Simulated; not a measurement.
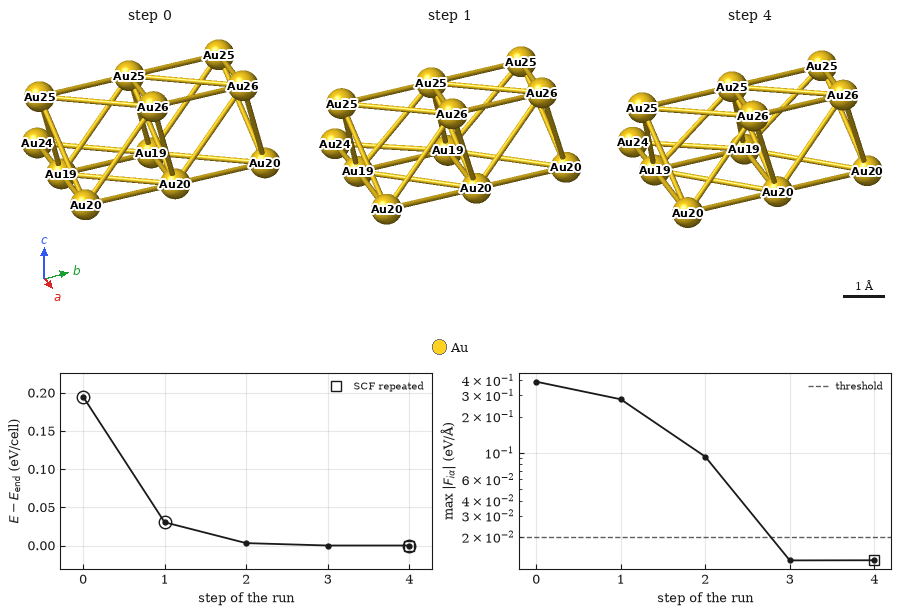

Frames of a constrained relaxation of a slab of composition Au (cut from the Fm-3m phase), marked on the history of the run. A ball-and-stick model of the atoms within 5.0 Å of the atom that moves most (axes of the 1 × 3 repeat of the cell, outlined in the plane, without the vacuum (origin shifted)), seen slightly off an axis.

Case: stripe over 2 of 6 cells, two steps. 12 atoms are held fixed.

All numbers below come from DFT PBE, scalar-relativistic, plane waves, PAW. Set-up: plane-wave cutoff 420 eV; k-point mesh 2 × 12 × 1; occupations gaussian; smearing width 0.1 eV; no spin polarisation; dipole correction; atoms relaxed in a fixed cell; force threshold 0.02 eV/Å; at most 45 steps.

### Describe the path.

The atom that moves furthest is Au25 (0.28 Å at 22° to the normal (−c side)). The cell doesn't change. Among the contacts that change: Au19–Au20 2.940 → 3.239 Å, Au19–Au25 2.940 → 2.827 Å, Au25–Au26 2.940 → 2.853 Å, Au20–Au25 2.940 → 2.864 Å. Over 3 accepted moves (4 points after the start) the energy falls by 0.195 eV per cell of the calculation. The largest force component goes from 0.39 to 0.013 eV/Å. 1 step only repeated the SCF at the same geometry. From step 0 to 1: Au26 moves most (0.19 Å), energy −0.165 eV per cell of the calculation. From step 1 to 4: Au19 moves most (0.12 Å), energy −30.4 meV per cell of the calculation.

The PBE relaxation behind this (26 atoms in its input) took 11 min of wall time on 4 threads of Arm Neoverse V2, with a peak memory of 5.9 GiB. Launch command: `dft run input.yaml --threads 4 --pin off --max-ram 11264MiB --backend cpu --events-out ev --progress --plain --runs-dir out`. The host was shared, and the program was a development build.
